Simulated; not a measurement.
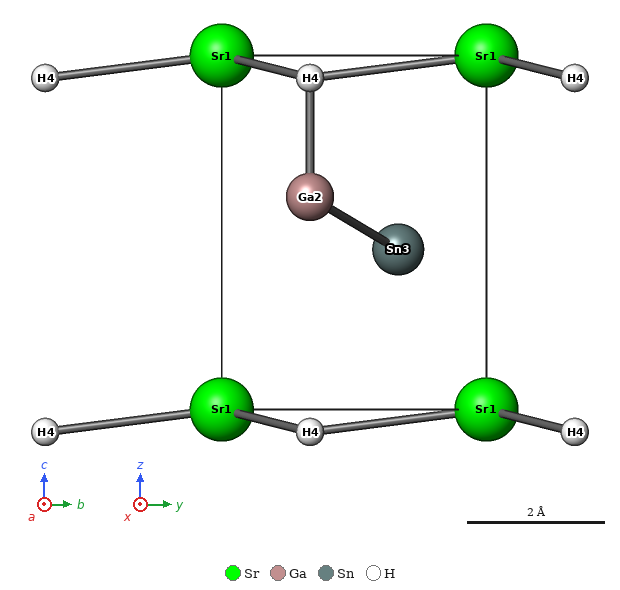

A crystal of SrGaSnH (P3m1): the ratio of the cell's length along z to its lengths across, counted as 1 for the reference, is changed at fixed volume (a c/a path), with the atoms kept at their fractional coordinates. x, y and z are the Cartesian axes of the input. The picture shows the reference cell. Style: ball-and-stick. Shown: the cell of the calculation, along the a axis.

These are results of DFT LDA, scalar-relativistic, plane waves, PAW, not measurements. Settings: plane-wave cutoff 420 eV; k-point mesh 9 × 9 × 8; occupations gaussian; smearing width 0.03 eV; no spin polarisation. Energies (free energies at the smearing named) are counted from the cell as listed in its source, which wasn't relaxed.

```
Sr Ga Sn H
1.0
     4.48290    0.00000    0.00000
    -2.24145    3.88231    0.00000
     0.00000    0.00000    5.19120
Sr Ga Sn H
1 1 1 1
Direct
  0.00000 0.00000 0.00000
  0.66667 0.33333 0.60060
  0.33333 0.66667 0.45210
  0.66667 0.33333 0.93660
```

Predict the energy profile (the relative ratio: 0.85, 0.92, 1.00, 1.10, 1.20).

Answer.
```
axial ratio over its reference value  ΔE (meV/atom)
                                0.85           88.4
                                0.92           25.6
                                1.00            0.0
                                1.10           22.2
                                1.20           88.2
```

The lowest computed point lies at the relative ratio 1.00 (0.0 meV/atom). At the ends of the scan the energy is 88.4 meV/atom (0.85) and 88.2 meV/atom (1.20). The unrelaxed reference is under a pressure of −4.0 GPa. The distortion keeps the space group P3m1. At the relative ratio 1.20 the cell of the drawing goes a 4.483 → 4.219 Å, b 4.483 → 4.219 Å, c 5.191 → 5.862 Å. The band gap on the mesh, 0.25 eV in the reference, closes at 1.10, 1.20.

Run times: 5 of the runs behind this (LDA single point; inputs of 4 atoms) took 17 to 20 s of wall time each (median 19 s), on one thread (processor not recorded). The program was a development build.
